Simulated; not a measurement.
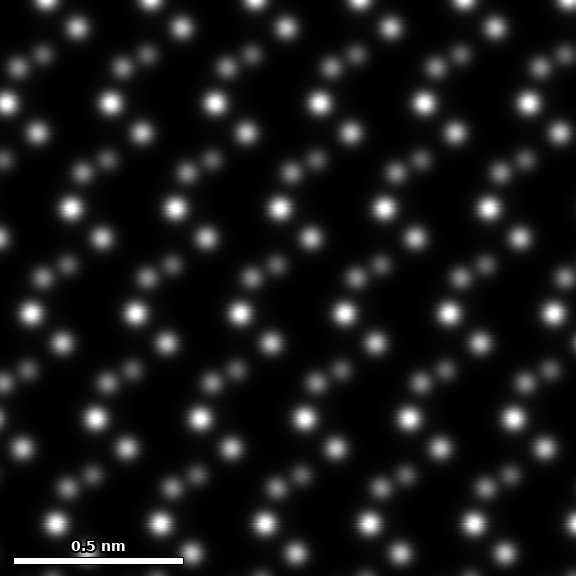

Z-contrast image of a crystal. Simulation: incoherent imaging, intensity Z^1.7 per atom, probe width 0.50 Å, thin sample. The probe carries 25 % of its weight in a tail 2.5 times as wide. A slight drift was added.

> What two-dimensional lattice does the image show, and how large is its cell?

The pattern repeats on an oblique net of 3.1 × 3.3 Å with an angle of 111°.

> What is the plane group of the image?

p1: translations alone.

> How many columns does the smallest repeating cell hold, and how many levels of brightness?

4 columns in the primitive cell of 9.7 Å², with 4 levels of brightness (about 100, 70, 50, 35 % of the brightest, counted from the darkest point).

The crystal is NiSe (R3m, No. 160) seen along [100]. Atomic positions: the geometry relaxed with DFT PBE, scalar-relativistic, plane waves, PAW.

Timing: the PBE cell relaxation behind this (6 atoms in its input) took 5.3 min of wall time on 4 threads of AMD EPYC (Zen 3), with a peak memory of 1.1 GiB. The host was shared, so the time is rough. The program was a development build.
